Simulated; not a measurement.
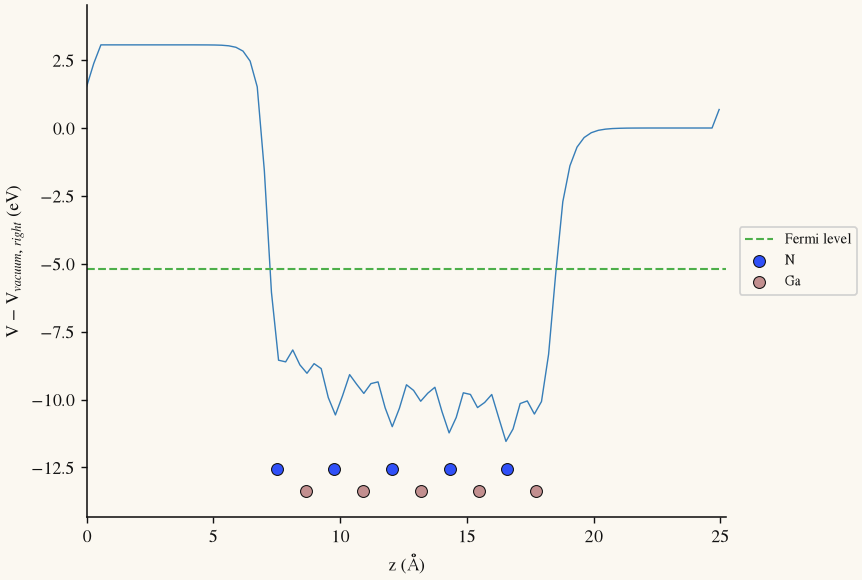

Plane-averaged electrostatic potential energy of an electron across the slab; circles at the bottom mark the heights of the atoms. System: a (100) slab cut from GaN (F-43m), unrelaxed, ended by Ga above and N below, 10 atoms in the cell. Level of theory: DFT PBE, scalar-relativistic, plane waves, PAW, no spin polarisation, 8×8×1 k mesh, 420 eV cutoff.

The work function is 5.19 eV at the right face and 8.26 eV at the left. The vacuum level is 3.06 eV higher at the left than at the right, so the slab carries a dipole along its normal; the ramp in the vacuum, at or near the edge of the plot, is the dipole correction that keeps each side flat. The outermost atoms are 10.2 Å apart, which leaves 15.0 Å of vacuum in a cell 25.2 Å high.

The atoms aren't at rest in this cell (largest force 1.7 eV/Å), so the relaxed material can differ.

Time and hardware: the PBE single point behind this (10 atoms in its input) took 58 s of wall time on one thread of Intel Xeon at 2.7 GHz, with a peak memory of 0.59 GiB. The host was shared, and the program was a development build.
